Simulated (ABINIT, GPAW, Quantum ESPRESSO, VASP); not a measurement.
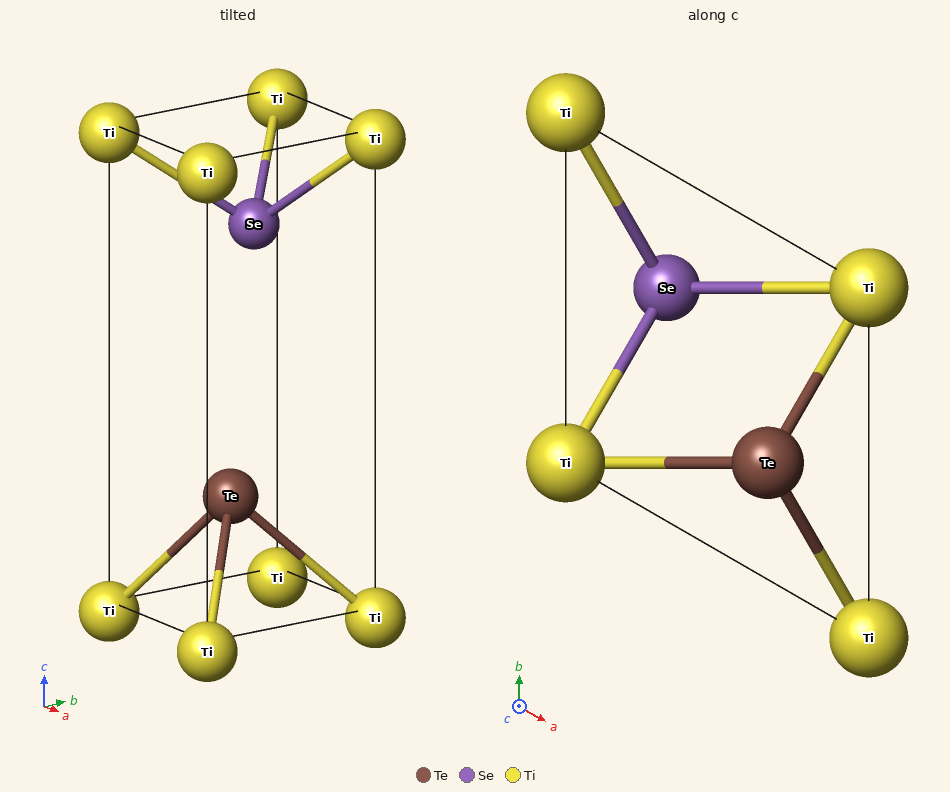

TiTeSe, space group P3m1 (No. 156), a = 3.685 Å, b = 3.685 Å, c = 6.635 Å, α = 90.00°, β = 90.00°, γ = 120.00° (26.01 Å³/atom). View slightly off an axis and along the c axis, drawn as a ball-and-stick model. The lines enclose the conventional unit cell; boundary atoms appear with their images. The cell is a structure listed in the Materials Project. It needn't be the stable form of this composition.

The cell was scaled uniformly, at fixed shape and fractional positions, in four programs or potential sets. Alike in all runs: functional PBE; k mesh 8 × 8 × 4 on the run's cell of 3 atoms; occupations fermi-dirac, width 0.05 eV; no spin polarisation; no spin-orbit coupling.

Energies from VASP (PBE potentials, release 64 Te, Se, Ti_sv):

```tsv
volume (Å³/atom)	E − E(lowest point) (meV/atom)
24.449	26.38
24.970	12.41
25.490	3.79
26.010	0.00
26.530	0.58
27.050	5.09
27.571	13.17
```

Q: Fit a third-order Birch-Murnaghan equation of state to these points.

A: V0 = 26.20 Å³/atom, B0 = 65.2 GPa and B0′ = 4.1. V0 lies 0.7 % above the volume of the cell as given.

The same fit in all programs:

| program | V0 (Å³/atom) | B0 (GPa) | B0′ |
| --- | --- | --- | --- |
| VASP (PBE potentials, release 64 Te, Se, Ti_sv) | 26.20 | 65.2 | 4.1 |
| Quantum ESPRESSO (SSSP 1.3 efficiency) | 26.19 | 65.7 | 4.2 |
| GPAW (PAW data 1.2.1) | 26.18 | 65.5 | 4.1 |
| ABINIT (JTH PAW PBE v2.0) | ? | ? | ? |

Q: Estimate the row of ABINIT (JTH PAW PBE v2.0).

A: V0 = 26.22 Å³/atom, B0 = 65.7 GPa and B0′ = 4.2. The other rows span 26.18 to 26.20 Å³/atom and 65.2 to 65.7 GPa.

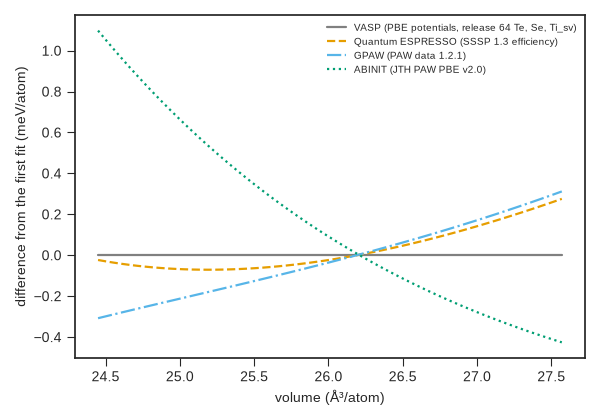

Each fitted curve, counted from its own minimum, less that of VASP (PBE potentials, release 64 Te, Se, Ti_sv). With one functional throughout, the spread comes from potentials, basis sets and numerical settings; B0′ is uncertain by a few tenths over so narrow a range.

Caveat: the cell was scaled at fixed shape and fractional positions, which overstates the stiffness of a crystal with free parameters, most of all of layers and chains; GGAs such as PBE, without a dispersion term, bind van der Waals layers too weakly, while LDA tends to overbind them.

Wall time of the runs with 3 atoms in the input: PBE equation of state in Quantum ESPRESSO, 6.5 min on one thread. They ran on Arm Neoverse V2 or Intel Xeon Platinum 8488C (Sapphire Rapids). The hosts were shared, so the times are rough. Quantum ESPRESSO was version 7.5.
